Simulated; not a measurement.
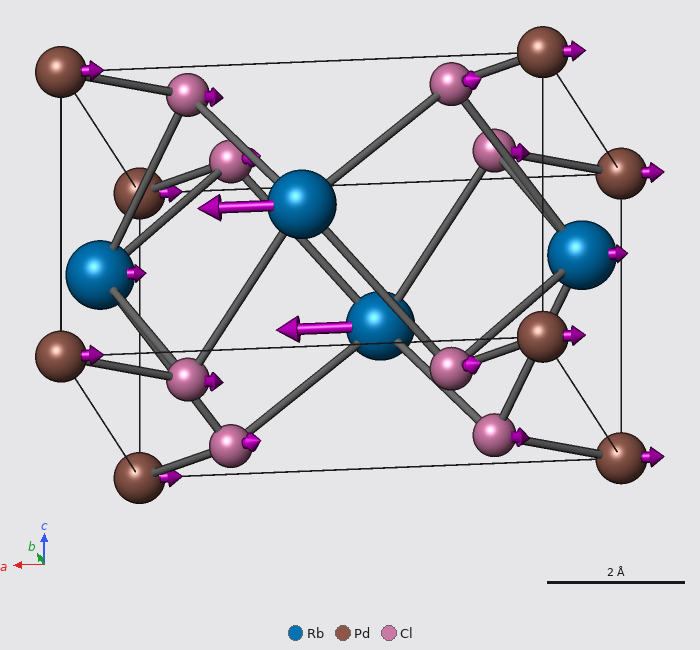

Phonons of crystalline Rb$_{2}$PdCl$_{4}$, at the zone centre. The optical levels lie at 67 (×2), 69, 76 (×2), 81 (×2), 82, 94, 110, 155, 177 (×2), 183, 274, 303, 331 (×2) cm⁻¹. One mode is drawn. The purple arrows are the displacements of the atoms (eigenvector over the root of the mass), of arbitrary overall length and sign. Style: ball-and-stick. Shown: the cell of the calculation, from a free direction.

Computed with an electronic-structure code, DFT PBEsol, scalar-relativistic, plane waves, PAW. Settings: plane-wave cutoff 420 eV; k-point mesh 4 × 4 × 6; occupations gaussian; smearing width 0.05 eV; no spin polarisation.

Frequencies are those without the non-analytic (LO–TO) term.

To which level does it belong?

The level at 76 cm⁻¹. This is the E_u mode (doubly degenerate; one member of the set is drawn), optical level 3 of 13, counted from below, infrared-active by symmetry. The kinetic energy is shared as Rb 83 %, Cl 9 %, Pd 8 %.

Cost: the PBEsol phonon run behind this took 51 s of wall time on 2 threads of Arm Neoverse V2, with a peak memory of 0.69 GiB. Command: `dft run input.yaml --threads 2 --pin off --max-ram 5120MiB --backend cpu --events-out ev --progress --plain --runs-dir out`. The host was shared, and the program was a development build.
